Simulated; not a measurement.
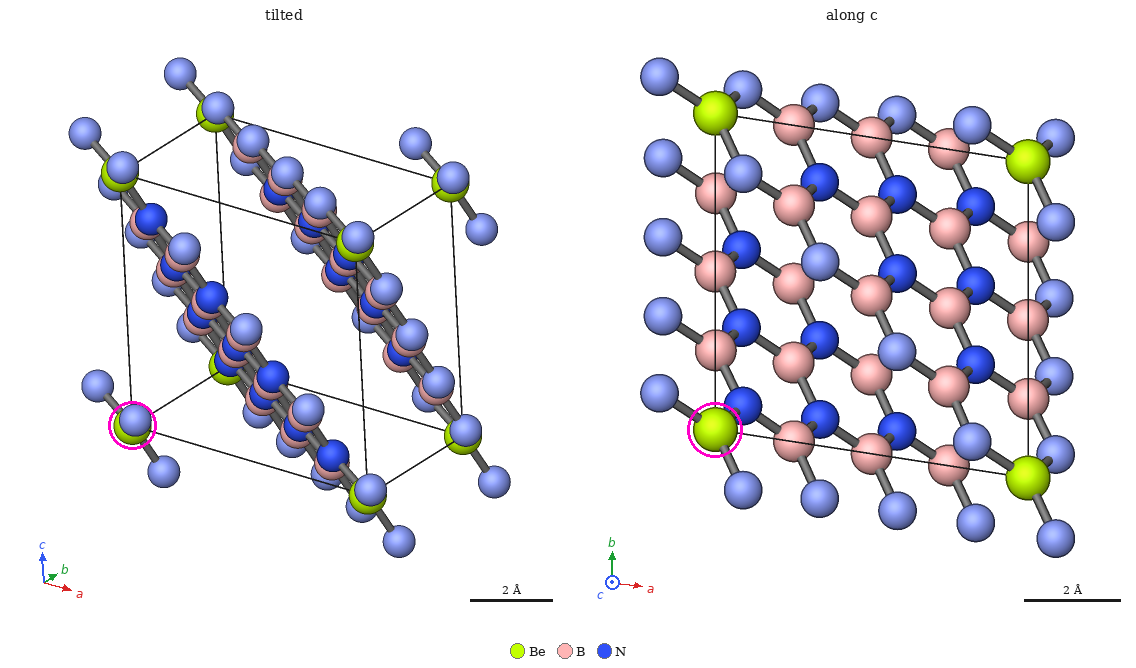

This ball-and-stick model is shown slightly off an axis and along the c axis. One simulation cell is outlined, and atoms on its boundary appear in each equivalent place. Atoms just outside the outline that bond to atoms inside are added, in fainter colours.

Lattice: a = 6.660 Å, b = 6.660 Å, c = 6.660 Å, α = 97.63°, β = 97.63°, γ = 97.63°.

The composition is BeB$_{15}$N$_{16}$.

Describe the environment of the B atoms.

Answer. Three N in a trigonal planar arrangement at about 1.4 to 1.5 Å.

In how many dimensions do the bonds extend?

Answer. The contacts within bonding distance build BeB15N16 layers parallel to (111).

The starting point was a structure listed in the Materials Project, repeated into a supercell with a point defect put in. The atoms were relaxed in a fixed cell with DFT PBE+D3(BJ), scalar-relativistic, plane waves, PAW.

The PBE+D3(BJ) relaxation behind this (32 atoms in its input) took 16 s on 4 threads of AMD EPYC 9R45 (Zen 5), with a peak memory of 0.94 GiB. The host was shared, so the time is rough. The program was a development build.
